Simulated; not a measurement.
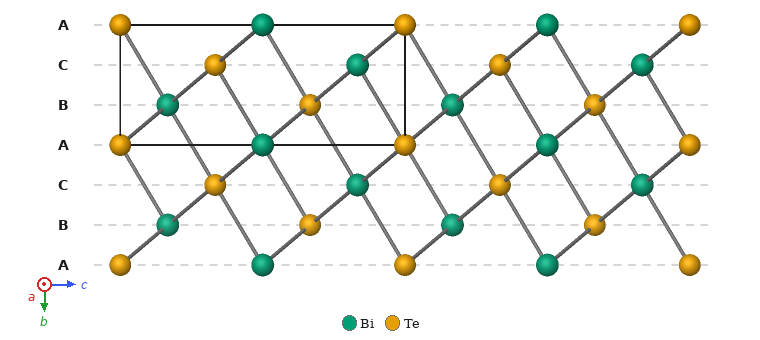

The picture looks along a close-packed row of the hexagonal mesh; c points to the right. The dashed lines mark the three columns A (0, 0), B (1/3, 2/3) and C (2/3, 1/3). The sequence starts with the first layer at or above the cell's origin.

System BiTe; source of the atomic positions: the input geometry of an electronic-structure calculation (not necessarily at equilibrium).

**Give the sequence of layers in one repeat, with element and column.**

Te(A) – Bi(B) – Te(C) – Bi(A) – Te(B) – Bi(C) (six layers in 9.95 Å).

**How are the Te layers alone stacked?**

Te layers alone: ACB, the cubic close-packed type.

**Which positions between or in the Te layers do the other atoms fill?**

Bi: three octahedral sites in each hexagonal cell.

Time and hardware: a run of the r2SCAN single point behind this needed 46 s on one thread of Intel Xeon at 2.5 GHz (Skylake/Cascade Lake). Shared host; development build.
